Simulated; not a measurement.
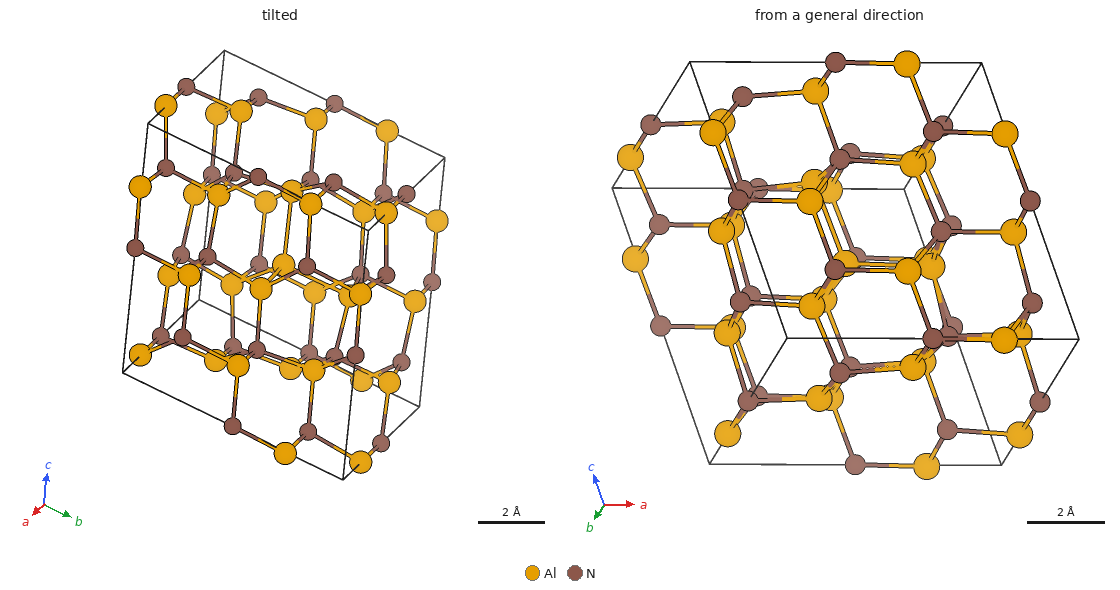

The image is a ball-and-stick drawing of a crystal, viewed slightly off an axis and from a general direction. The box is the supercell; atoms on or close to its faces, edges and corners are drawn wherever they repeat. The host is AlN, in a cell of 32 sites, and the cell carries a charge of -1.

Q: Which defect is modelled here, and what are its neighbours?

A: Aluminium on a nitrogen site (an antisite). It is bonded to four Al in a tetrahedral arrangement at about 2.3 Å.

Setup: DFT PBE, scalar-relativistic, plane waves, PAW; a cutoff energy of 420 eV, k-point mesh 2×2×2, Gaussian smearing of 0.01 eV, collinear spins.

Q: Does the defect leave unpaired spin?

A: Yes, a net moment of 1.0 μB per cell in this solution.

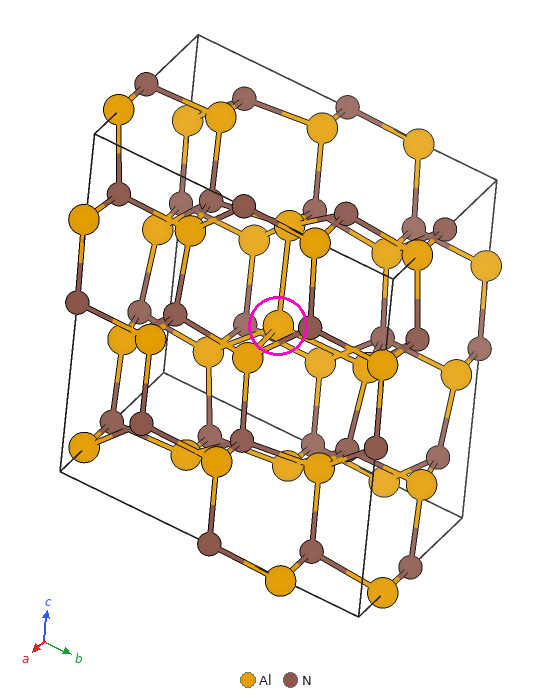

The same cell with a ring at the defect's site.

The atoms were relaxed in the host's cell with DFT PBE, scalar-relativistic, plane waves, PAW.

Run time: the PBE relaxation behind this (32 atoms in its input) needed 84 s of wall time on 4 threads of Arm Neoverse V1, with a peak memory of 1 GiB. The machine was shared, and the program was a development build.
